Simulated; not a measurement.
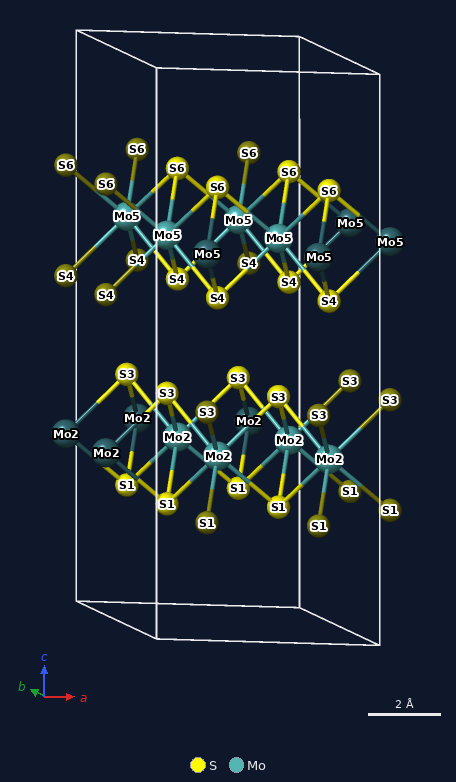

*The input geometry (ball-and-stick view of the 2 × 2 repeat of the cell, with the vacuum cut short, seen slightly off an axis; neighbours outside the cell are drawn fainter; atoms are numbered from 1 in the order of the input).*

Single-point calculation of MoS2

MoS2 (slab, 6 atoms in the cell), computed with DFT PBE+D3(BJ), scalar-relativistic, plane waves, PAW, no spin polarisation.

The structure derives from an entry of the Crystallography Open Database. Figures and captions count atoms from 1; the log counts them from 0 in places.

**The input**
```yaml
crystal:
  lattice:
    - [3.1491697115, 0.0, 0.0]
    - [-1.5745848558, 2.727260971, 0.0]
    - [0.0, 0.0, 44.3528702949]
  atoms:
    - { symbol: S, position: [0.3333333333, 0.6666666667, 0.3965519583] }
    - { symbol: Mo, position: [0.6666666667, 0.3333333333, 0.4318541753] }
    - { symbol: S, position: [0.3333333333, 0.6666666667, 0.4671563922] }
    - { symbol: S, position: [0.6666666667, 0.3333333333, 0.5328436078] }
    - { symbol: Mo, position: [0.3333333333, 0.6666666667, 0.5681458247] }
    - { symbol: S, position: [0.6666666667, 0.3333333333, 0.6034480417] }
  periodic: [true, true, false]
basis:
  ecutwfc: 420
kpoints:
  mp_grid: { grid: [6, 6, 1] }
hamiltonian:
  xc: pbe
  dispersion: d3bj
scf:
  occupations: { method: gaussian, width: 0.1 }
output:
  forces: true
  stress: true
  eigenvalues: true
```

Machine: 2 threads of Arm Neoverse V1, 24 GiB of memory available, shared host.

Command:
```bash
dft run input.yaml --threads 2 --pin off --max-ram 5120MiB --backend cpu --events-out ev --progress --plain --runs-dir out
```

**Log**
```
Engine: dft, aarch64-unknown-linux-gnu
Pseudopotentials: kind: paw
Pseudopotential: S, paw, valence charge 6, recommended cutoff 420 eV (normal), S.paw
Pseudopotential: Mo, paw, valence charge 14, recommended cutoff 420 eV (normal), Mo.paw
Functional definition: PBE
  parameter kappa = 0.804
  parameter beta = 0.06672455060314922
  exchange = pbe_x(kappa = kappa, mu = beta*pi^2/3)
  correlation = pbe_c(beta = beta)
Crystal: 6 atoms, lattice volume = 380.929 Å³
Basis set: ecut = 420 eV, 7373 PW (Γ), exchange–correlation on 48×48×600 points (8 copies of the dense FFT grid, shifted against one another)
Bands: 32, of which v1, the nominal top of the filled ones, is band 26 counted from 1 (25 counted from 0)
Symmetry: 12 space group operations
Space group: P-3m1 (ITA 164), of the structure as read, at distance tolerance 7.2e-5 Å
k-points: 7 of 36
Non-local potential: S, projectors of the file, l = 0: 2, l = 1: 2, l = 2: 2
Non-local potential: Mo, projectors of the file, l = 0: 3, l = 1: 2, l = 2: 2, l = 3: 1
PAW form: soft (Blöchl's): semilocal exchange-correlation on the pseudo side does not see the compensation charge
PAW one-centre angular grid: S, 110 points (default); XC on 64 Gauss nodes
PAW one-centre angular grid: Mo, 590 points (default); XC on 64 Gauss nodes
Initial density: superposition of atomic densities (neutral atoms: chi_scale 0, normalization atom), corrected by the library's trained network
Initial wavefunctions: pseudopotential atomic-orbital guess
Functional: x = pbe(κ = 0.804, μ = 0.2195149727645171), c = pbe(β = 0.06672455060314922)
SCF iter   1: F=—  HF=-13527.789462 eV  |F-HF|=—  |Δ(HF+E_count)|=         —  Δρ=3.14e-3  dr2=8.58e-2  ethr=1.77e-3  ⟨swp⟩=13.1  Hψ=1755  notcnv=0
preconditioner: auto → Resta (q_TF=auto, 1.958 Å⁻¹)  ε∞=3.1  [insulator: Δε(μ)=1.178 eV  Ē_g=7.801 eV  σ=0.100 eV  W_gap=1.00  n_scr=26 (ndim 8)  ℏωp=11.4 eV  f_vac=0.710  D(μ)=0.00/eV (n_scr^D=0)  ε∞_Penn≈3.1  vacuum switching on, ρ_ref=4.4e-3 e/Å³]
SCF iter   2: F=—  HF=-13527.801460 eV  |F-HF|=—  |Δ(HF+E_count)|=   1.20e-2  Δρ=2.31e-3  dr2=1.00e-1  ethr=1.65e-4  ⟨swp⟩=3.4  Hψ=468  notcnv=0  defer=7
SCF iter   3: F=—  HF=-13527.794979 eV  |F-HF|=—  |Δ(HF+E_count)|=   6.48e-3  Δρ=1.23e-3  dr2=2.15e-3  ethr=1.65e-4  ⟨swp⟩=2.4  Hψ=301  notcnv=0  defer=7
SCF iter   4: F=—  HF=-13527.798331 eV  |F-HF|=—  |Δ(HF+E_count)|=   3.35e-3  Δρ=2.66e-4  dr2=6.70e-4  ethr=4.13e-6  ⟨swp⟩=3.6  Hψ=520  notcnv=0  defer=7
SCF iter   5: F=—  HF=-13527.798279 eV  |F-HF|=—  |Δ(HF+E_count)|=   5.26e-5  Δρ=1.07e-4  dr2=1.08e-4  ethr=1.29e-6  ⟨swp⟩=2.9  Hψ=396  notcnv=0  defer=7
SCF iter   6: F=—  HF=-13527.798271 eV  |F-HF|=—  |Δ(HF+E_count)|=   7.89e-6  Δρ=4.60e-5  dr2=8.73e-6  ethr=2.08e-7  ⟨swp⟩=3.4  Hψ=418  notcnv=0  defer=7
SCF iter   7: F=—  HF=-13527.798106 eV  |F-HF|=—  |Δ(HF+E_count)|=   1.65e-4  Δρ=2.58e-5  dr2=8.00e-6  ethr=1.68e-8  ⟨swp⟩=3.4  Hψ=551  notcnv=0  defer=5
SCF iter   8: F=—  HF=-13527.798105 eV  |F-HF|=—  |Δ(HF+E_count)|=   9.96e-7  Δρ=1.16e-5  dr2=1.81e-6  ethr=1.54e-8  ⟨swp⟩=2.1  Hψ=281  notcnv=0  defer=5
SCF iter   9: F=-13527.798104 eV  HF=-13527.798104 eV  |F-HF|=1.12e-8  |Δ(HF+E_count)|=   8.04e-8  Δρ=1.39e-6  dr2=1.72e-8  ethr=1.92e-10  ⟨swp⟩=14.9  Hψ=1804  notcnv=0
SCF 1 converged in 9 iterations: F = -13527.798104 eV  dr2 = 1.72e-8
  greatest PAW one-centre occupation: 0.998 electrons in one spin orbital (limit 2), on the Mo atom at site 4 (counted from 0), in its partial waves of l = 0
SCF converged after 9 iterations
Free energy (F): -13527.798104 eV
Harris-Foulkes:  -13527.798104 eV  (|F-HF|=1.12e-8)
Internal energy: -13527.798104 eV  (E = F + TS)
E sigma→0 (E₀):  -13527.798104 eV
Fermi energy:    -4.820870 eV
--- Per-component energies (eV) ---
  E_band       = -1152.553449
  E_kinetic    = 1313.852526
  E_local      = -212967.270676  (includes V_loc(G=0)·N_el)
  E_nonlocal   = 398.444131
  E_hartree    = 105610.086944
  E_xc         = -757.702140
  E_vxc        = -810.936761  (∫ρ·V_xc dr)
  E_paw        = -8803.172464  (= ΣΔE_a)
  E_vpaw       = -306.821739  (= ΣTr[D̂ρ^β])
  E_aug_tail   = 0.000081  (compensation charges beyond the density's cutoff)
  E_ewald      = 101680.222956
  E_disp       = -2.259462  (pairwise vdW)
  E_smearing   = -0.000000  (= −TS)
  E_closure    = -0.000000  (closes the sum)
  Σ components = -13527.798104   (vs F -13527.798104, Δ=0.00e0)
--- Forces (eV/Å), atoms counted from 1 ---
  atom   1  S      0.00000000     0.00000000    -0.05105745
  atom   2  Mo     0.00000000     0.00000000     0.02272083
  atom   3  S     -0.00000000     0.00000000     0.02301035
  atom   4  S      0.00000000    -0.00000000    -0.02301035
  atom   5  Mo    -0.00000000    -0.00000000    -0.02272083
  atom   6  S      0.00000000    -0.00000000     0.05105745
  max |Σ_I F_I| component: 1.73e-17 eV/Å
--- 2D stress c σ (N/m, compression-positive) ---
        0.414602       0.000000       0.000000
       -0.000000       0.414602       0.000000
        0.000000       0.000000       0.000000
  P = ½ c Tr σ = 0.4146 N/m
--- Band table (eV; the first three rows and the last of 7) ---
  k-point 0: bands = ["-66.7454", "-66.7454", "-40.9089", "-40.9088", "-40.6604", "-40.6604", "-40.6604", "-40.6604", "-20.2329", "-20.0529", "-18.9492", "-18.6777", "-11.9784", "-11.3661", "-8.5121", "-8.5121", "-8.5035", "-8.5035", "-8.3618", "-7.3934", "-7.3934", "-7.3630", "-7.3630", "-7.2012", "-6.1892", "-5.4155", "-3.0977", "-3.0977", "-3.0718", "-3.0718", "-2.8881", "-2.8881"]
  k-point 1: bands = ["-66.7346", "-66.7346", "-40.8878", "-40.8878", "-40.7663", "-40.7663", "-40.6844", "-40.6844", "-19.8195", "-19.6436", "-18.7595", "-18.5210", "-11.5526", "-10.9578", "-9.3224", "-9.2720", "-9.1406", "-8.6525", "-8.1005", "-8.0746", "-7.9638", "-7.9275", "-7.2106", "-6.7910", "-6.3408", "-6.0664", "-3.6685", "-3.4389", "-3.3148", "-3.2999", "-3.1707", "-3.0540"]
  k-point 2: bands = ["-66.7130", "-66.7130", "-40.9730", "-40.9730", "-40.8455", "-40.8455", "-40.7322", "-40.7322", "-18.8431", "-18.6976", "-18.3164", "-18.1718", "-11.4030", "-11.1466", "-10.4228", "-10.1555", "-9.9421", "-9.6188", "-8.7942", "-8.7448", "-7.7643", "-7.4668", "-7.2612", "-7.1860", "-6.9957", "-6.8457", "-3.7147", "-3.6838", "-3.5836", "-3.3457", "-2.6031", "-2.1369"]
  k-point 6: bands = ["-66.6968", "-66.6968", "-40.9718", "-40.9718", "-40.9249", "-40.9249", "-40.8137", "-40.8137", "-17.8843", "-17.8843", "-17.8392", "-17.8392", "-11.4996", "-11.3934", "-10.6490", "-10.6490", "-10.1505", "-9.9884", "-9.5615", "-9.5615", "-8.8732", "-8.8732", "-8.0693", "-8.0693", "-5.9821", "-5.8792", "-4.1327", "-4.1327", "-3.2122", "-2.6110", "-2.3157", "-2.3157"]
```

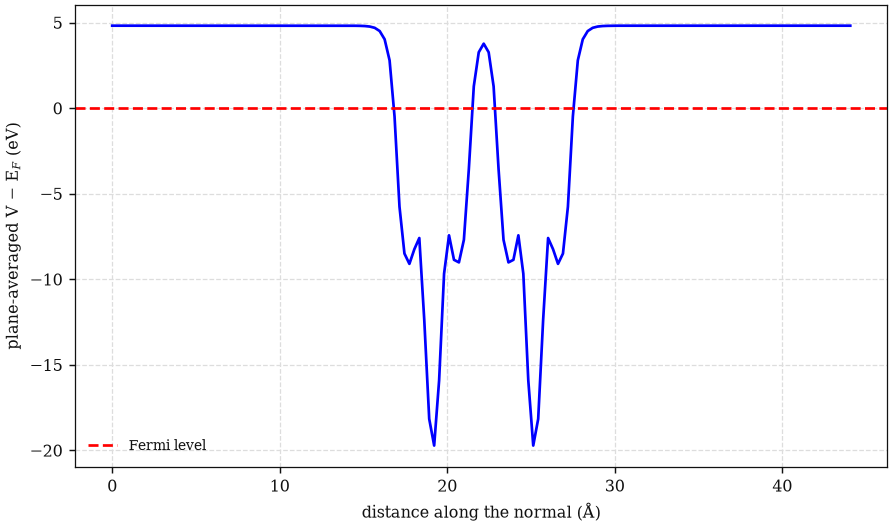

*Plane average of the electrostatic potential energy of an electron across the cell, from the Fermi level.*

The vacuum level lies 4.82 eV above the Fermi level.

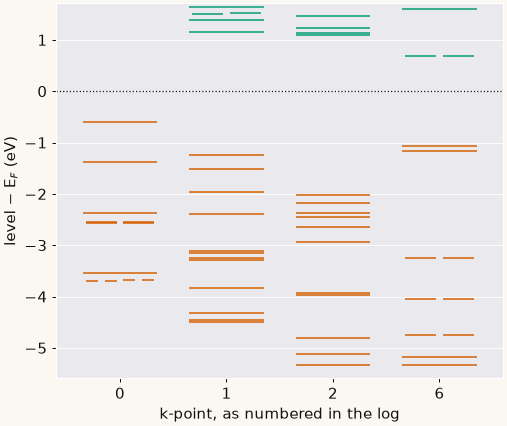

*Kohn–Sham levels near the Fermi level (dotted) at the few k-points that the log prints; levels within 0.02 eV of each other stand side by side.*

Among these points the highest filled and lowest empty levels are 1.28 eV apart; the gap on the full mesh, 1.20 eV, has an edge at a point that isn't printed.

**Summary**

```json
{"quantity": "outcome", "value": "converged"}
{"quantity": "electrons treated", "value": "52"}
{"quantity": "free energy", "value": "−13527.7981 eV"}
{"quantity": "vacuum level above the Fermi level, top face", "value": "4.82 eV"}
{"quantity": "vacuum level above the Fermi level, bottom face", "value": "4.82 eV"}
{"quantity": "Fermi energy", "value": "−4.821 eV"}
{"quantity": "gap on the k-point mesh", "value": "1.20 eV"}
{"quantity": "vacuum level above the Fermi level (upper face)", "value": "4.82 eV"}
{"quantity": "largest force (length of the vector)", "value": "0.051 eV/Å"}
{"quantity": "wall time", "value": "4.5 s (CPU time 8.2 s)"}
{"quantity": "peak memory", "value": "0.6 GiB"}
```
